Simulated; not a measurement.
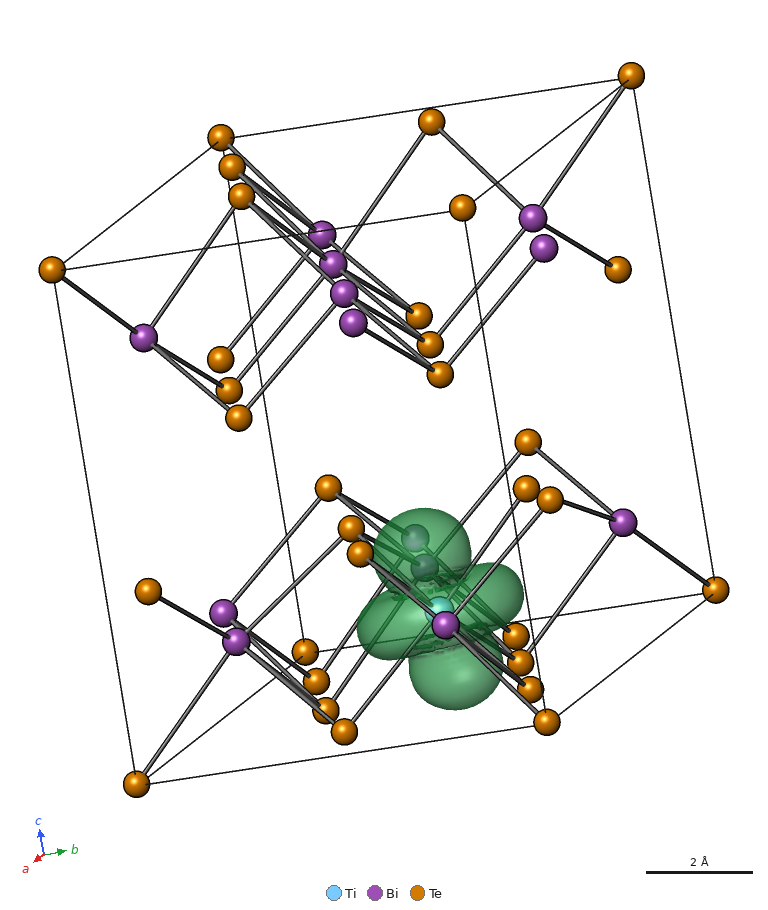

Figure. TiBi13Te21 (cell with a defect). Isosurface of the spin density at +0.008 e/Å³ (green), seen slightly off an axis. Sticks mark near contacts.

Spin-polarised.

These are results of DFT PBE, scalar-relativistic, plane waves, PAW, not measurements.

Core electrons are frozen (PAW), and the valence fields are smoothed inside the atomic spheres.

```
Ti Bi Te
1.0
    -8.89323    7.70176    0.00000
     2.22331   11.55264    0.00000
    -2.22331    6.41814  -10.71866
Ti Bi Te
1 13 21
Direct
  0.61132 0.61132 0.16604
  0.88531 0.74471 0.19328
  0.17670 0.88531 0.19328
  0.46023 0.02844 0.19330
  0.74471 0.17670 0.19328
  0.02844 0.31803 0.19330
  0.31803 0.46023 0.19330
  0.39631 0.39631 0.81108
  0.68087 0.54004 0.81013
  0.96897 0.68087 0.81013
  0.25235 0.82428 0.81225
  0.54004 0.96897 0.81013
  0.82428 0.11112 0.81225
  0.11112 0.25235 0.81225
  0.78343 0.78343 0.64970
  0.07117 0.92427 0.65339
  0.35117 0.07117 0.65339
  0.64134 0.21106 0.65107
  0.92427 0.35117 0.65339
  0.21106 0.49654 0.65107
  0.49654 0.64134 0.65107
  0.99898 0.99898 0.00306
  0.28412 0.14297 0.00171
  0.57120 0.28412 0.00171
  0.84042 0.44180 0.01063
  0.14297 0.57120 0.00171
  0.44180 0.70715 0.01063
  0.70715 0.84042 0.01063
  0.21619 0.21619 0.35144
  0.51541 0.39039 0.32859
  0.76560 0.51541 0.32859
  0.07206 0.64368 0.35188
  0.39039 0.76560 0.32859
  0.64368 0.93238 0.35188
  0.93238 0.07206 0.35188
```

### Which atoms carry the moments, and with what signs?

The largest spin moments sit on Ti: +0.7 μB in one cell of 35 atoms: a single local moment. The cell of the calculation (35 atoms) carries 0.9 μB of net spin moment.

The PBE relaxation behind this (35 atoms in its input) took 2.1 min of wall time on 4 threads of Intel Xeon 6975P-C (Granite Rapids), with a peak memory of 7.7 GiB. Launch command: `dft run input.yaml --threads 4 --pin off --max-ram 10240MiB --backend cpu --events-out ev --progress --plain --runs-dir out`. The host was shared, and the program was a development build.
